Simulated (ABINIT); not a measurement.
Optical-spectrum calculation, with input and output: Te (part 2 of 2)

Te (1 atom in the cell); Kohn-Sham DFT of a periodic cell, PBEsol, PseudoDojo NC SR PBEsol v0.4.1 standard, no spin polarisation (ABINIT 10.8.3); cutoff 925.19 eV, 10×10×10 k-mesh, fermi-dirac of 0.05 eV. The structure derives from a Materials Project entry.

Geometry of the input (Å; fractional positions):
```
2.3059  1.3313  1.6910
-2.3059  1.3313  1.6910
0.0000  -2.6626  1.6910
Te 0.5000  0.5000  0.5000
```

## What the program printed, continued
```
--- !ResultsGS
iteration_state: {dtset: 1, }
comment   : Summary of ground state results
lattice_vectors:
- [  4.3575277,   2.5158198,   3.1954394, ]
- [ -4.3575277,   2.5158198,   3.1954394, ]
- [  0.0000000,  -5.0316396,   3.1954394, ]
lattice_lengths: [   5.96056,    5.96056,    5.96056, ]
lattice_angles: [ 93.951,  93.951,  93.951, ] # degrees, (23, 13, 12)
lattice_volume:   2.1018490E+02
convergence: {deltae:  2.700E-13, res2:  2.295E-13, residm:  5.641E-05, diffor: null, }
etotal    :  -1.04678374E+02
entropy   :   0.00000000E+00
fermie    :   2.04638359E-01
cartesian_stress_tensor: # hartree/bohr^3
- [  2.84120583E-05,   0.00000000E+00,   0.00000000E+00, ]
- [  0.00000000E+00,   2.84120582E-05,   0.00000000E+00, ]
- [  0.00000000E+00,   0.00000000E+00,   1.95887360E-05, ]
pressure_GPa:  -7.4938E-01
xred      :
- [  5.0000E-01,   5.0000E-01,   5.0000E-01, Te]
cartesian_forces: # hartree/bohr
- [ -0.00000000E+00,  -0.00000000E+00,  -0.00000000E+00, ]
force_length_stats: {min:   0.00000000E+00, max:   0.00000000E+00, mean:   0.00000000E+00, }
...

 Integrated electronic density in atomic spheres:
 ------------------------------------------------
 Atom  Sphere_radius  Integrated_density
    1        2.00000         11.92426383
================================================================================

 ----iterations are completed or convergence reached----

 Mean square residual over all n,k,spin=   22.310E-08; max=  56.414E-06
 reduced coordinates (array xred) for    1 atoms
       0.500000000000      0.500000000000      0.500000000000
 rms dE/dt=  0.0000E+00; max dE/dt=  0.0000E+00; dE/dt below (all hartree)
    1       0.000000000000      0.000000000000      0.000000000000

 cartesian coordinates (angstrom) at end:
    1      0.00000000000000    -0.00000000000000     2.53643055413518

 cartesian forces (hartree/bohr) at end:
    1     -0.00000000000000    -0.00000000000000    -0.00000000000000
 frms,max,avg= 0.0000000E+00 0.0000000E+00   0.000E+00  0.000E+00  0.000E+00 h/b

 cartesian forces (eV/Angstrom) at end:
    1     -0.00000000000000    -0.00000000000000    -0.00000000000000
 frms,max,avg= 0.0000000E+00 0.0000000E+00   0.000E+00  0.000E+00  0.000E+00 e/A
 length scales=  1.000000000000  1.000000000000  1.000000000000 bohr
              =  0.529177210544  0.529177210544  0.529177210544 angstroms
 Fermi (or HOMO) energy (hartree) =   0.20464   Average Vxc (hartree)=  -0.37968
 Eigenvalues (hartree) for nkpt= 116  k points:
 kpt#   1, nband= 12, wtk=  0.00100, kpt=  0.0000  0.0000  0.0000 (reduced coord)
  -1.17087   -1.17087   -1.16846   -1.16846   -1.16761   -0.31049    0.23988    0.25706
   0.25706    0.43065    0.43065    0.44447
      occupation numbers for kpt#   1
   2.00000    2.00000    2.00000    2.00000    2.00000    2.00000    0.00000    0.00000
   0.00000    0.00000    0.00000    0.00000
 prteigrs : prtvol=0 or 1, do not print more k-points.

--- !EnergyTerms
iteration_state     : {dtset: 1, }
comment             : Components of total free energy in Hartree
kinetic             :  5.69236492822713E+01
hartree             :  2.52077142863724E+01
xc                  : -2.43785963711726E+01
Ewald energy        : -6.11361364012648E+01
psp_core            :  2.80338274991042E+00
local_psp           : -7.44532813193549E+01
non_local_psp       : -2.96449177102059E+01
internal            : -1.04678185483444E+02
'-kT*entropy'       : -1.88663047149039E-04
total_energy        : -1.04678374146491E+02
total_energy_eV     : -2.84844367050148E+03
band_energy         : -1.17602803642313E+01
...

 Cartesian components of stress tensor (hartree/bohr^3)
  sigma(1 1)=  2.84120583E-05  sigma(3 2)=  0.00000000E+00
  sigma(2 2)=  2.84120582E-05  sigma(3 1)=  0.00000000E+00
  sigma(3 3)=  1.95887360E-05  sigma(2 1)=  0.00000000E+00

-Cartesian components of stress tensor (GPa)         [Pressure= -7.4938E-01 GPa]
- sigma(1 1)=  8.35911614E-01  sigma(3 2)=  0.00000000E+00
- sigma(2 2)=  8.35911611E-01  sigma(3 1)=  0.00000000E+00
- sigma(3 3)=  5.76320511E-01  sigma(2 1)=  0.00000000E+00

================================================================================
== DATASET  2 ==================================================================

--- !DatasetInfo
iteration_state: {dtset: 2, }
dimensions: {natom: 1, nkpt: 116, mband: 24, nsppol: 1, nspinor: 1, nspden: 1, mpw: 2030, }
cutoff_energies: {ecut:  34.0, pawecutdg:  -1.0, }
electrons: {nelect:   1.60000000E+01, charge:   0.00000000E+00, occopt:   3.00000000E+00, tsmear:   1.83747000E-03, }
meta: {optdriver: 0, ionmov: 0, optcell: 0, iscf: -3, paral_kgb: 0, }
...

 mkfilename : getden/=0, take file _DEN from output of DATASET   1.

 Real(R)+Recip(G) space primitive vectors, cartesian coordinates (Bohr,Bohr^-1):
 R(1)=  4.3575277  2.5158198  3.1954394  G(1)=  0.1147440  0.0662475  0.1043153
 R(2)= -4.3575277  2.5158198  3.1954394  G(2)= -0.1147440  0.0662475  0.1043153
 R(3)=  0.0000000 -5.0316396  3.1954394  G(3)=  0.0000000 -0.1324949  0.1043153
 Unit cell volume ucvol=  2.1018490E+02 bohr^3
 Angles (23,13,12)=  9.39507615E+01  9.39507615E+01  9.39507615E+01 degrees

 getcut: wavevector=  0.0000  0.0000  0.0000  ngfft=  32  32  32
         ecut(hartree)=     34.000   => boxcut(ratio)=   2.04540
--------------------------------------------------------------------------------

================================================================================

--- !BeginCycle
iteration_state: {dtset: 2, }
solver: {iscf: -3, nstep: 120, nline: 4, wfoptalg: 0, }
tolerances: {tolwfr: 1.00E-12, }
...

     iter   Etot(hartree)      deltaE(h)  residm     vres2
 Non-SCF case, kpt    1 (  0.00000  0.00000  0.00000), residuals and eigenvalues=
  2.65E-13  2.34E-13  2.94E-13  8.17E-14  1.85E-13  4.75E-13  7.61E-13  4.04E-13
  4.13E-13  7.16E-13  5.89E-13  1.39E-13  3.99E-13  1.53E-13  7.48E-13  6.55E-13
  6.90E-13  8.10E-13  9.99E-13  2.36E-13  7.00E-13  5.86E-13  1.59E-10  1.19E-07
 -1.1709E+00 -1.1709E+00 -1.1685E+00 -1.1685E+00 -1.1676E+00 -3.1049E-01
  2.3988E-01  2.5706E-01  2.5706E-01  4.3065E-01  4.3065E-01  4.4447E-01
  8.3595E-01  8.3595E-01  8.5902E-01  8.8932E-01  8.8932E-01  8.9277E-01
  9.8883E-01  9.9026E-01  9.9026E-01  1.0712E+00  1.0712E+00  1.1745E+00
 prteigrs : prtvol=0 or 1, do not print more k-points.

--- !ResultsGS
iteration_state: {dtset: 2, }
comment   : Summary of ground state results
lattice_vectors:
- [  4.3575277,   2.5158198,   3.1954394, ]
- [ -4.3575277,   2.5158198,   3.1954394, ]
- [  0.0000000,  -5.0316396,   3.1954394, ]
lattice_lengths: [   5.96056,    5.96056,    5.96056, ]
lattice_angles: [ 93.951,  93.951,  93.951, ] # degrees, (23, 13, 12)
lattice_volume:   2.1018490E+02
convergence: {deltae:  0.000E+00, res2:  0.000E+00, residm:  9.996E-13, diffor:  0.000E+00, }
etotal    :  -1.04678374E+02
entropy   :   0.00000000E+00
fermie    :   2.04638359E-01
cartesian_stress_tensor: null
pressure_GPa: null
xred      :
- [  5.0000E-01,   5.0000E-01,   5.0000E-01, Te]
cartesian_forces: null
force_length_stats: {min: null, max: null, mean: null, }
...

 Integrated electronic density in atomic spheres:
 ------------------------------------------------
 Atom  Sphere_radius  Integrated_density
    1        2.00000         11.92426383
================================================================================

 ----iterations are completed or convergence reached----

 Mean square residual over all n,k,spin=   44.938E-14; max=  99.961E-14
 reduced coordinates (array xred) for    1 atoms
       0.500000000000      0.500000000000      0.500000000000

 cartesian coordinates (angstrom) at end:
    1      0.00000000000000    -0.00000000000000     2.53643055413518
 length scales=  1.000000000000  1.000000000000  1.000000000000 bohr
              =  0.529177210544  0.529177210544  0.529177210544 angstroms
 Eigenvalues (hartree) for nkpt= 116  k points:
 kpt#   1, nband= 24, wtk=  0.00100, kpt=  0.0000  0.0000  0.0000 (reduced coord)
  -1.17087   -1.17087   -1.16846   -1.16846   -1.16761   -0.31049    0.23988    0.25706
   0.25706    0.43065    0.43065    0.44447    0.83595    0.83595    0.85902    0.88932
   0.88932    0.89277    0.98883    0.99026    0.99026    1.07124    1.07124    1.17451
      occupation numbers for kpt#   1
   2.00000    2.00000    2.00000    2.00000    2.00000    2.00000    0.00000    0.00000
   0.00000    0.00000    0.00000    0.00000    0.00000    0.00000    0.00000    0.00000
   0.00000    0.00000    0.00000    0.00000    0.00000    0.00000    0.00000    0.00000
 prteigrs : prtvol=0 or 1, do not print more k-points.

--- !EnergyTerms
iteration_state     : {dtset: 2, }
comment             : Components of total free energy in Hartree
kinetic             :  5.69236494774201E+01
hartree             :  2.52077142863724E+01
xc                  : -2.43785963711726E+01
Ewald energy        : -6.11361364012648E+01
psp_core            :  2.80338274991042E+00
local_psp           : -7.44532813193549E+01
non_local_psp       : -2.96449178134854E+01
internal            : -1.04678185391575E+02
'-kT*entropy'       : -1.88663050541867E-04
total_energy        : -1.04678374054625E+02
...

--- !EnergyTermsDC
iteration_state     : {dtset: 2, }
comment             : '"Double-counting" decomposition of free energy'
band_energy         : -1.17602804708054E+01
Ewald energy        : -6.11361364012648E+01
psp_core            :  2.80338274991042E+00
xc_dc               : -3.45851513612824E+01
internal            : -1.04678185483442E+02
'-kT*entropy'       : -1.88663050541867E-04
total_energy_dc     : -1.04678374146493E+02
...

================================================================================
== DATASET  3 ==================================================================

--- !DatasetInfo
iteration_state: {dtset: 3, }
dimensions: {natom: 1, nkpt: 116, mband: 20, nsppol: 1, nspinor: 1, nspden: 1, mpw: 2030, }
cutoff_energies: {ecut:  34.0, pawecutdg:  -1.0, }
electrons: {nelect:   1.60000000E+01, charge:   0.00000000E+00, occopt:   3.00000000E+00, tsmear:   1.83747000E-03, }
meta: {optdriver: 8, wfk_task: 7, }
...

 mkfilename : getwfk/=0, take file _WFK from output of DATASET   2.

--------------------------------------------------------------------------------

 Computation of velocity matrix elements (DDK)

 Parameters extracted from the Abinit header:
    ecut:     34.0
    nkpt:    1000
    mband:   24
    nsppol:  1
    nspinor: 1
    useylm:  0
    inclvkb: 2
    bmin: 1, bmax: 24
    Computing diagonal and off-diagonal matrix elements
    Between band index bmin: 1, bmax: 24

== END DATASET(S) ==============================================================
================================================================================

 -outvars: echo values of variables after computation  --------
            acell      1.0000000000E+00  1.0000000000E+00  1.0000000000E+00 Bohr
           etotal1    -1.0467837415E+02
           etotal2    -1.0467837415E+02
           etotal3     0.0000000000E+00
            fcart1    -0.0000000000E+00 -0.0000000000E+00 -0.0000000000E+00
            fcart3     0.0000000000E+00  0.0000000000E+00  0.0000000000E+00
            rprim      4.3575276773E+00  2.5158197775E+00  3.1954393898E+00
                      -4.3575276773E+00  2.5158197775E+00  3.1954393898E+00
                       0.0000000000E+00 -5.0316395550E+00  3.1954393898E+00
           strten1     2.8412058270E-05  2.8412058168E-05  1.9588736001E-05
                       0.0000000000E+00  0.0000000000E+00  0.0000000000E+00
           strten3     0.0000000000E+00  0.0000000000E+00  0.0000000000E+00
                       0.0000000000E+00  0.0000000000E+00  0.0000000000E+00
           xangst      2.1004919911E-17 -6.0609311126E-17  2.5364305541E+00
             xred      5.0000000000E-01  5.0000000000E-01  5.0000000000E-01
 Calculation completed.
```

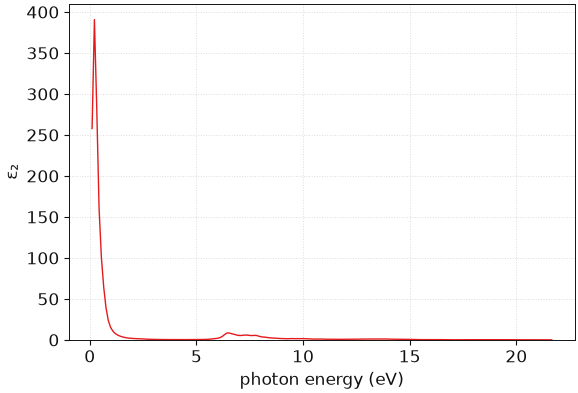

**Figure 1.** Imaginary part of the dielectric function (first component that the program prints). The highest peak, 390.7, lies at 0.22 eV.

## Key numbers

- outcome: converged
- space group (tolerance 0.01 Å): R-3m (166)
- electrons treated: 16
- free energy: −2848.4437 eV
- Fermi energy: 5.568 eV
- gap on the k-point mesh: none (metallic)
- pressure: −0.75 GPa
- largest force (length of the vector): under 0.001 eV/Å
- hardware: 1 thread of Intel Xeon (Sapphire Rapids), 32 GiB of memory available, shared host

Points of doubt noted for this run: cutoff too low for stress; no intraband term.
